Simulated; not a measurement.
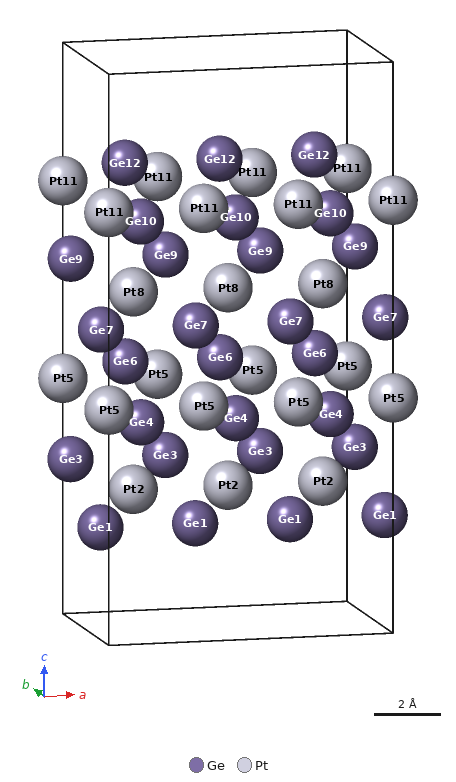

The structure (spheres-only view of the 3 × 1 repeat of the cell, with the vacuum cut short, seen slightly off an axis; atoms are numbered from 1 in the order of the input). An atom can appear more than once, as a periodic image.

Band-structure calculation, with input and output: Ge2Pt

Ge2Pt (slab, 12 atoms in the cell), computed with DFT PBE, scalar-relativistic, plane waves, PAW, no spin polarisation.

The structure derives from an entry of the Crystallography Open Database. It belongs to a series of runs on one base structure; here: bands of the relaxed slab. Figures and captions count atoms from 1; the log counts them from 0 in places.

**The input**
```yaml
crystal:
  lattice:
    - [2.9980981587, 0.0, 0.0]
    - [0.0, 5.8248247689, 0.0]
    - [0.0, 0.0, 26.0111070318]
  atoms:
    - { symbol: Ge, position: [0.0, 0.1815938228, 0.2923132298] }
    - { symbol: Pt, position: [0.5, 0.4982066373, 0.3233916775] }
    - { symbol: Ge, position: [0.0, 0.8305047253, 0.349322685] }
    - { symbol: Ge, position: [0.5, 0.3249824467, 0.4102973252] }
    - { symbol: Pt, position: [0.0, -0.0035759955, 0.439885553] }
    - { symbol: Ge, position: [0.5, 0.6682883558, 0.4702130239] }
    - { symbol: Ge, position: [0.0, 0.1682883573, 0.5297869758] }
    - { symbol: Pt, position: [0.5, 0.4964240055, 0.5601144473] }
    - { symbol: Ge, position: [0.0, 0.8249824477, 0.5897026743] }
    - { symbol: Ge, position: [0.5, 0.3305047303, 0.6506773152] }
    - { symbol: Pt, position: [0.0, -0.0017933604, 0.6766083219] }
    - { symbol: Ge, position: [0.5, 0.6815938272, 0.7076867713] }
basis:
  ecutwfc: 420
kpoints:
  mp_grid: { grid: [12, 6, 1] }
  band_path:
    path: [[0.5, 0, 0], [0, 0, 0], [0, 0.5, 0], [0.5, 0.5, 0], [0, 0, 0]]
    npoints: 12
hamiltonian:
  xc: pbe
scf:
  occupations: { method: gaussian, width: 0.1 }
  n_extra_bands: 30
output:
  forces: true
  eigenvalues: true
  populations: true
  fatbands: true
efield:
  axis: 3
  dipole_correction: true
  ramp_width: 0.04
```

Run on 4 threads of Arm Neoverse V2, 24 GiB of memory available, shared host.

Run as:
```bash
dft run input.yaml --threads 4 --pin off --max-ram 9216MiB --backend cpu --events-out ev --progress --plain --runs-dir out
```

**What the program printed**
```
scf.n_extra_bands = 30 over 92 filled bands (N_el = 184.0): the run solves 122 bands
Engine: dft, aarch64-unknown-linux-gnu
Pseudopotentials: kind: paw
Pseudopotential: Ge, paw, valence charge 14, recommended cutoff 420 eV (normal), Ge.paw
Pseudopotential: Pt, paw, valence charge 18, recommended cutoff 420 eV (normal), Pt.paw
Functional definition: PBE
  parameter kappa = 0.804
  parameter beta = 0.06672455060314922
  exchange = pbe_x(kappa = kappa, mu = beta*pi^2/3)
  correlation = pbe_c(beta = beta)
Crystal: 12 atoms, lattice volume = 454.242 Å³
Basis set: ecut = 420 eV, 8755 PW (Γ), exchange–correlation on 48×80×360 points (8 copies of the dense FFT grid, shifted against one another)
Bands: 122, of which v1, the nominal top of the filled ones, is band 92 counted from 1 (91 counted from 0)
Symmetry: 2 space group operations
k-points: 28 of 72 (time reversal used)
Non-local potential: Ge, projectors of the file, l = 0: 2, l = 1: 2, l = 2: 3, l = 3: 1
Non-local potential: Pt, projectors of the file, l = 0: 3, l = 1: 2, l = 2: 2, l = 3: 1
PAW form: soft (Blöchl's): semilocal exchange-correlation on the pseudo side does not see the compensation charge
PAW one-centre angular grid: Ge, 590 points (default); XC on 64 Gauss nodes
PAW one-centre angular grid: Pt, 590 points (default); XC on 64 Gauss nodes
Initial density: superposition of atomic densities (neutral atoms: chi_scale 0, normalization atom), corrected by the library's trained network
Initial wavefunctions: pseudopotential atomic-orbital guess
Functional: x = pbe(κ = 0.804, μ = 0.2195149727645171), c = pbe(β = 0.06672455060314922)
SCF iter   1: F=—  HF=-84453.819748 eV  |F-HF|=—  |Δ(HF+E_count)|=         —  Δρ=3.06e-3  dr2=5.56e-2  ethr=1.77e-3  p=0.000 e·Å  D=8.84e-11 V/Å  ΔV_dip=-0.00 eV  dr2_dipole=7.27e-7  V_vac-E_F(+/−)=4.55/4.55 eV  ⟨swp⟩=6.3  Hψ=13555  notcnv=0  defer=322
efield: sawtooth ramp at fractional position 0.9800 (placed from the atoms, in the widest stretch of the axis that holds none; the zero of the levels goes with the place), width 0.0400; the density the first Hamiltonian is built on has a dipole p = 0.000 e·Å; the dipole correction subtracts the counter field D = 8.84e-11 V/Å, which shifts the + side's vacuum level by -0.00 eV against the − side's; the planar-averaged density in the ramp window peaks in size at 1.6e-5 e/Å³
preconditioner: auto → LDOS  [metal: Δε(μ)=0.036 eV  Ē_g=20.078 eV  σ=0.100 eV  W_gap=0.20  n_scr=84 (ndim 8)  ℏωp=21.5 eV  f_vac=0.490  D(μ)=5.91/eV (n_scr^D=30)  β→1.0]
SCF iter   2: F=—  HF=-84453.815515 eV  |F-HF|=—  |Δ(HF+E_count)|=   4.23e-3  Δρ=1.94e-3  dr2=2.54e-2  ethr=3.02e-5  p=0.000 e·Å  D=2.96e-6 V/Å  ΔV_dip=-0.00 eV  dr2_dipole=8.07e-7  V_vac-E_F(+/−)=4.54/4.54 eV  ⟨swp⟩=3.0  Hψ=7479  notcnv=0  defer=480
SCF iter   3: F=—  HF=-84453.811558 eV  |F-HF|=—  |Δ(HF+E_count)|=   3.96e-3  Δρ=4.85e-4  dr2=2.11e-3  ethr=1.38e-5  p=-0.000 e·Å  D=-2.99e-7 V/Å  ΔV_dip=0.00 eV  dr2_dipole=8.90e-8  V_vac-E_F(+/−)=4.53/4.53 eV  ⟨swp⟩=2.0  Hψ=3956  notcnv=0  defer=480
SCF iter   4: F=—  HF=-84453.811411 eV  |F-HF|=—  |Δ(HF+E_count)|=   1.47e-4  Δρ=1.37e-4  dr2=1.94e-4  ethr=1.15e-6  p=-0.000 e·Å  D=-1.01e-6 V/Å  ΔV_dip=0.00 eV  dr2_dipole=8.60e-11  V_vac-E_F(+/−)=4.53/4.53 eV  ⟨swp⟩=2.0  Hψ=3701  notcnv=0  defer=480
SCF iter   5: F=—  HF=-84453.811412 eV  |F-HF|=—  |Δ(HF+E_count)|=   1.30e-6  Δρ=5.15e-5  dr2=3.10e-5  ethr=1.05e-7  p=-0.000 e·Å  D=-4.18e-7 V/Å  ΔV_dip=0.00 eV  dr2_dipole=4.66e-10  V_vac-E_F(+/−)=4.53/4.53 eV  ⟨swp⟩=2.1  Hψ=4458  notcnv=0  defer=480
SCF iter   6: F=—  HF=-84453.811310 eV  |F-HF|=—  |Δ(HF+E_count)|=   1.02e-4  Δρ=1.74e-5  dr2=2.76e-6  ethr=1.68e-8  p=-0.000 e·Å  D=-1.94e-7 V/Å  ΔV_dip=0.00 eV  dr2_dipole=4.39e-10  V_vac-E_F(+/−)=4.53/4.53 eV  ⟨swp⟩=2.9  Hψ=4411  notcnv=0  defer=480
SCF iter   7: F=—  HF=-84453.811311 eV  |F-HF|=—  |Δ(HF+E_count)|=   7.66e-7  Δρ=5.28e-6  dr2=1.66e-7  ethr=1.50e-9  p=-0.000 e·Å  D=-4.96e-8 V/Å  ΔV_dip=0.00 eV  dr2_dipole=5.88e-11  V_vac-E_F(+/−)=4.53/4.53 eV  ⟨swp⟩=2.6  Hψ=3952  notcnv=0  defer=480
SCF iter   8: F=-84453.811311 eV  HF=-84453.811311 eV  |F-HF|=2.54e-8  |Δ(HF+E_count)|=   2.08e-7  Δρ=1.57e-6  dr2=1.40e-8  ethr=5.43e-11  p=0.000 e·Å  D=1.74e-9 V/Å  ΔV_dip=-0.00 eV  dr2_dipole=1.99e-13  V_vac-E_F(+/−)=4.53/4.53 eV  ⟨swp⟩=15.1  Hψ=18494  notcnv=0
SCF 1 converged in 8 iterations: F = -84453.811311 eV  dr2 = 1.40e-8
  greatest PAW one-centre occupation: 1.000 electrons in one spin orbital (limit 2), on the Pt atom at site 4 (counted from 0), in its partial waves of l = 0
```

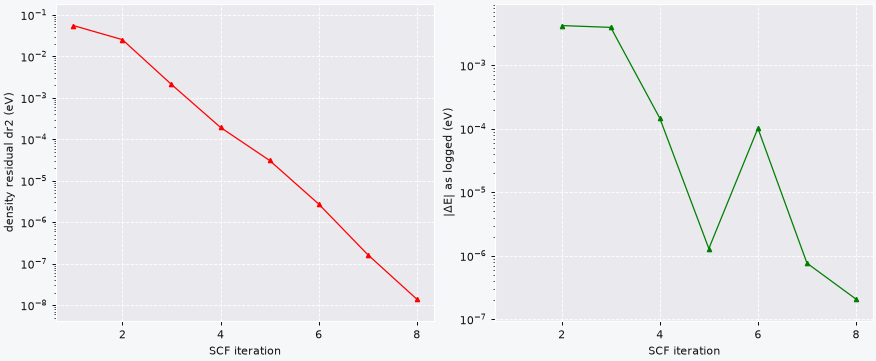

Convergence of the self-consistent field: density residual dr2 and size of the energy change against the SCF iteration. The residual falls at every step.

```
NSCF: frozen V_eff on 49 k-points
efield: sawtooth ramp at fractional position 0.9800 (kept from the solve that this one continues, or follows in the run), width 0.0400; the density the first Hamiltonian is built on has a dipole p = 0.000 e·Å; the dipole correction subtracts the counter field D = 1.74e-9 V/Å, which shifts the + side's vacuum level by -0.00 eV against the − side's; the planar-averaged density in the ramp window peaks in size at 1.5e-5 e/Å³
SCF converged after 8 iterations
Free energy (F): -84453.811311 eV
Harris-Foulkes:  -84453.811311 eV  (|F-HF|=2.54e-8)
Internal energy: -84453.781369 eV  (E = F + TS)
E sigma→0 (E₀):  -84453.796340 eV
Entropy (-TS):   -0.029942 eV (-2.495 meV/atom)
Fermi energy:    4.306458 eV
Dipole field:    D = 0.000000 V/Å  (p = 0.000001 e·Å, saw-weighted, corrected)
Work function:   Φ+ = 4.5308 eV   Φ− = 4.5308 eV
Levels:          The Fermi level and band energies are counted from a zero that moves with the ramp; work functions are not
--- Per-component energies (eV) ---
  E_band       = -3559.727336
  E_kinetic    = 3440.299955
  E_local      = -239474.503306  (includes V_loc(G=0)·N_el)
  E_nonlocal   = 4134.431917
  E_hartree    = 116854.299163
  E_xc         = -1652.315891
  E_vxc        = -1728.615661  (∫ρ·V_xc dr)
  E_paw        = -53965.416857  (= ΣΔE_a)
  E_vpaw       = -3639.960173  (= ΣTr[D̂ρ^β])
  E_aug_tail   = 0.003484  (compensation charges beyond the density's cutoff)
  E_efield     = 0.000000  (sawtooth field / dipole correction)
  E_vefield    = 0.000000  (∫n·V_field dr)
  E_ewald      = 86209.420166
  E_smearing   = -0.029942  (= −TS)
  E_closure    = -0.000000  (closes the sum)
  Σ components = -84453.811311   (vs F -84453.811311, Δ=0.00e0)
--- Forces (eV/Å), atoms counted from 1 ---
  atom   1  Ge    -0.00000000     0.00726072     0.00890883
  atom   2  Pt    -0.00000000    -0.00039278    -0.00849380
  atom   3  Ge     0.00000000    -0.00638076     0.00098902
  atom   4  Ge     0.00000000     0.00118516     0.00232374
  atom   5  Pt    -0.00000000     0.00169407    -0.00290277
  atom   6  Ge    -0.00000000    -0.00335778     0.00092043
  atom   7  Ge    -0.00000000    -0.00335800    -0.00092047
  atom   8  Pt    -0.00000000     0.00169428     0.00290259
  atom   9  Ge     0.00000000     0.00118513    -0.00232368
  atom  10  Ge     0.00000000    -0.00638082    -0.00098920
  atom  11  Pt    -0.00000000    -0.00039285     0.00849388
  atom  12  Ge    -0.00000000     0.00726089    -0.00890896
  max |Σ_I F_I| component: 1.73e-5 eV/Å
--- Band table (eV; the first three rows and the last of 28) ---
  k-point 0: bands = ["-94.4952", "-94.4952", "-94.3250", "-94.3250", "-48.8384", "-48.8381", "-48.7052", "-48.7052", "-48.6841", "-48.6839", "-48.6269", "-48.6269", "-48.5378", "-48.5378", "-48.4291", "-48.4291", "-20.4705", "-20.4703", "-20.4019", "-20.3997", "-20.3932", "-20.3920", "-20.3690", "-20.3684", "-20.3580", "-20.3568", "-20.3039", "-20.3039", "-20.2830", "-20.2824", "-20.2246", "-20.2235", "-20.2203", "-20.2199", "-20.2166", "-20.2164", "-20.2121", "-20.2092", "-20.1905", "-20.1901", "-20.1884", "-20.1873", "-20.1807", "-20.1806", "-20.1806", "-20.1743", "-20.1660", "-20.1654", "-20.1395", "-20.1395", "-20.0878", "-20.0877", "-20.0798", "-20.0798", "-20.0557", "-20.0556", "-7.9015", "-7.3799", "-6.6166", "-6.0526", "-4.2299", "-4.1565", "-3.8760", "-3.7273", "-2.2293", "-1.8562", "-1.3539", "-1.1918", "-1.0906", "-0.4852", "-0.2766", "-0.0399", "0.2597", "0.4453", "0.6094", "0.7947", "1.0136", "1.1062", "1.1347", "1.1644", "1.1667", "1.2657", "1.4295", "1.4511", "1.8582", "1.8901", "2.0806", "2.0852", "2.0909", "2.6148", "3.7768", "3.8295", "4.8868", "5.3004", "6.1937", "7.2659", "7.8963", "8.1892", "8.2510", "8.3070", "8.6524", "8.8118", "9.2137", "9.2194", "9.5106", "9.6360", "9.9535", "10.1678", "10.8427", "11.2638", "11.9126", "12.1170", "12.3409", "12.4096", "12.5285", "12.6450", "12.6963", "12.7152", "12.8552", "12.9500", "13.2726", "13.4323"]
  k-point 1: bands = ["-94.4952", "-94.4952", "-94.3250", "-94.3250", "-48.8383", "-48.8382", "-48.7052", "-48.7052", "-48.6841", "-48.6839", "-48.6269", "-48.6269", "-48.5378", "-48.5378", "-48.4291", "-48.4291", "-20.4703", "-20.4701", "-20.4017", "-20.3998", "-20.3931", "-20.3921", "-20.3691", "-20.3686", "-20.3583", "-20.3573", "-20.3036", "-20.3036", "-20.2831", "-20.2825", "-20.2243", "-20.2236", "-20.2204", "-20.2199", "-20.2171", "-20.2169", "-20.2120", "-20.2094", "-20.1909", "-20.1908", "-20.1879", "-20.1875", "-20.1804", "-20.1804", "-20.1795", "-20.1749", "-20.1663", "-20.1657", "-20.1399", "-20.1399", "-20.0870", "-20.0869", "-20.0794", "-20.0794", "-20.0558", "-20.0558", "-7.7725", "-7.2545", "-6.4996", "-5.9820", "-4.7404", "-4.6103", "-4.1511", "-3.9745", "-1.7211", "-1.5787", "-1.3012", "-1.2060", "-1.0888", "-0.4892", "-0.2085", "-0.0192", "0.2904", "0.3211", "0.6630", "0.8051", "1.0145", "1.1019", "1.1223", "1.1437", "1.1507", "1.1577", "1.6121", "1.8618", "1.8922", "1.9465", "2.0825", "2.0850", "2.6777", "2.8238", "3.5054", "3.6203", "4.7937", "4.9517", "6.5916", "7.5793", "7.7256", "8.0596", "8.3838", "8.4472", "8.8317", "8.9918", "9.0488", "9.4714", "9.6761", "9.8335", "10.0695", "10.1061", "10.8448", "10.9910", "11.1375", "11.4618", "11.7516", "11.9073", "11.9545", "12.0164", "12.3341", "12.4621", "12.5173", "12.6165", "12.9221", "13.1046"]
  k-point 2: bands = ["-94.4952", "-94.4952", "-94.3250", "-94.3250", "-48.8383", "-48.8382", "-48.7052", "-48.7052", "-48.6840", "-48.6839", "-48.6269", "-48.6269", "-48.5378", "-48.5378", "-48.4291", "-48.4291", "-20.4699", "-20.4698", "-20.4011", "-20.4000", "-20.3928", "-20.3922", "-20.3693", "-20.3690", "-20.3589", "-20.3584", "-20.3028", "-20.3028", "-20.2831", "-20.2828", "-20.2239", "-20.2238", "-20.2205", "-20.2201", "-20.2181", "-20.2180", "-20.2116", "-20.2099", "-20.1918", "-20.1915", "-20.1874", "-20.1871", "-20.1800", "-20.1800", "-20.1777", "-20.1759", "-20.1668", "-20.1664", "-20.1408", "-20.1408", "-20.0854", "-20.0853", "-20.0786", "-20.0786", "-20.0561", "-20.0561", "-7.3922", "-6.8896", "-6.1835", "-6.0860", "-5.3801", "-5.2756", "-4.8065", "-4.4261", "-1.5284", "-1.5266", "-1.1729", "-1.1374", "-0.6872", "-0.3200", "-0.1473", "-0.0627", "0.2892", "0.4763", "0.6820", "0.6975", "1.0948", "1.1007", "1.1244", "1.1350", "1.2783", "1.6138", "1.8723", "1.8929", "2.0852", "2.0854", "2.2698", "2.2969", "2.5266", "3.1776", "3.6522", "3.6623", "4.6109", "4.7692", "6.7941", "7.0539", "7.8941", "8.0762", "8.8779", "9.0081", "9.0357", "9.1891", "9.2846", "9.5064", "9.7043", "9.8516", "10.0380", "10.1466", "10.4831", "10.5742", "10.7375", "11.0151", "11.0676", "11.2040", "11.2521", "11.3844", "11.6074", "11.6457", "11.7807", "11.9059", "12.1237", "12.9184"]
  k-point 27: bands = ["-94.4918", "-94.4918", "-94.3216", "-94.3216", "-48.8281", "-48.8281", "-48.7313", "-48.7313", "-48.6948", "-48.6948", "-48.6752", "-48.6752", "-48.6435", "-48.6435", "-48.4202", "-48.4202", "-20.4248", "-20.4248", "-20.4102", "-20.4102", "-20.4008", "-20.4008", "-20.3824", "-20.3824", "-20.3388", "-20.3388", "-20.2550", "-20.2550", "-20.2532", "-20.2532", "-20.2517", "-20.2517", "-20.2425", "-20.2425", "-20.2135", "-20.2135", "-20.2042", "-20.2042", "-20.1878", "-20.1878", "-20.1779", "-20.1779", "-20.1709", "-20.1709", "-20.1673", "-20.1673", "-20.1556", "-20.1556", "-20.1215", "-20.1215", "-20.1089", "-20.1089", "-20.0775", "-20.0775", "-20.0279", "-20.0279", "-4.7132", "-4.7132", "-4.4618", "-4.4618", "-2.4468", "-2.4468", "-1.9321", "-1.9321", "-1.2073", "-1.2073", "-1.0724", "-1.0724", "-0.7282", "-0.7282", "-0.3943", "-0.3943", "-0.1229", "-0.1229", "0.0831", "0.0831", "0.6634", "0.6634", "0.9734", "0.9734", "1.0571", "1.0571", "1.3658", "1.3658", "1.5015", "1.5015", "1.9394", "1.9394", "3.6152", "3.6152", "3.9612", "3.9612", "4.4971", "4.4971", "5.4842", "5.4842", "5.8770", "5.8770", "6.9339", "6.9339", "7.9638", "7.9638", "8.6134", "8.6134", "9.1104", "9.1104", "9.3298", "9.3298", "9.9501", "9.9501", "10.8211", "10.8211", "10.8929", "10.8929", "11.6597", "11.6597", "11.7580", "11.7580", "11.9413", "11.9413", "12.7045", "12.7045"]
--- Löwdin populations: 12 sites ---
  site symbol       q [e]
     0     Ge     14.0917
     1     Pt     17.6465
     2     Ge     14.1562
     3     Ge     14.0397
     4     Pt     17.6077
     5     Ge     14.1360
     6     Ge     14.1360
     7     Pt     17.6077
     8     Ge     14.0397
     9     Ge     14.1562
    10     Pt     17.6465
    11     Ge     14.0917
  spilling = 0.003503 (of n_electrons = 184.000000)
```

**File populations.tsv**
```
# site	symbol	l	j	q
# orbitals = lowdin
# n_electrons = 184.000000
# spilling = 0.003503
0	Ge	0_4S	-	1.626174
0	Ge	1_4P	-	2.467283
0	Ge	2_3D	-	9.998207
1	Pt	0_5S	-	1.964044
1	Pt	0_6S	-	0.728542
1	Pt	1_5P	-	5.986366
1	Pt	2_5D	-	8.967543
2	Ge	0_4S	-	1.538626
2	Ge	1_4P	-	2.619492
2	Ge	2_3D	-	9.998038
3	Ge	0_4S	-	1.526962
3	Ge	1_4P	-	2.514463
3	Ge	2_3D	-	9.998230
4	Pt	0_5S	-	1.960491
4	Pt	0_6S	-	0.727970
4	Pt	1_5P	-	5.988022
4	Pt	2_5D	-	8.931223
5	Ge	0_4S	-	1.554350
5	Ge	1_4P	-	2.583597
5	Ge	2_3D	-	9.998071
6	Ge	0_4S	-	1.554350
6	Ge	1_4P	-	2.583597
6	Ge	2_3D	-	9.998071
7	Pt	0_5S	-	1.960491
7	Pt	0_6S	-	0.727970
7	Pt	1_5P	-	5.988022
7	Pt	2_5D	-	8.931223
8	Ge	0_4S	-	1.526962
8	Ge	1_4P	-	2.514463
8	Ge	2_3D	-	9.998230
9	Ge	0_4S	-	1.538626
9	Ge	1_4P	-	2.619492
9	Ge	2_3D	-	9.998038
10	Pt	0_5S	-	1.964044
10	Pt	0_6S	-	0.728542
10	Pt	1_5P	-	5.986366
10	Pt	2_5D	-	8.967543
11	Ge	0_4S	-	1.626174
11	Ge	1_4P	-	2.467283
11	Ge	2_3D	-	9.998207
```

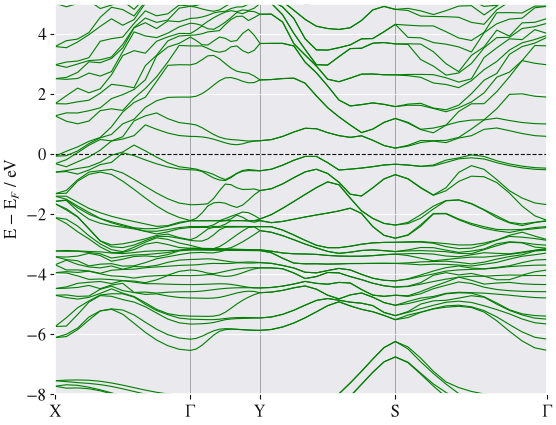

Band structure along X–Γ–Y–S–Γ, with energies from the Fermi level. Bands cross the Fermi level: a metal at this level of theory.

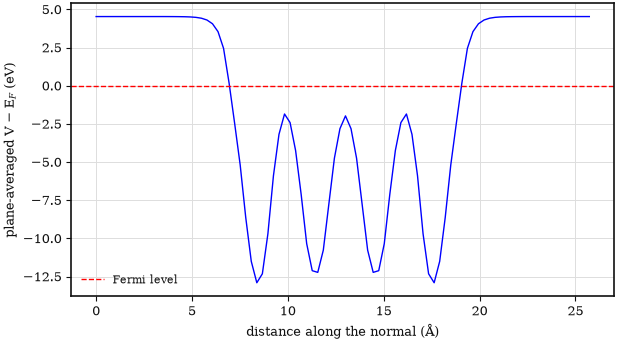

Plane average of the electrostatic potential energy of an electron across the cell, from the Fermi level. The vacuum level lies 4.53 eV above the Fermi level.

**Results in brief**

| quantity | value |
| --- | --- |
| outcome | converged |
| electrons treated | 184 |
| free energy | −84453.8113 eV |
| work function, top face | 4.53 eV |
| work function, bottom face | 4.53 eV |
| Fermi energy | 4.306 eV |
| gap on the k-point mesh | none (metallic) |
| work function (upper face) | 4.53 eV |
| largest force (length of the vector) | 0.011 eV/Å |
| wall time | 2.4 min (CPU time 9.3 min) |
| peak memory | 2.8 GiB |

**Notes**

Spin–orbit coupling is left out, which matters for Pt.
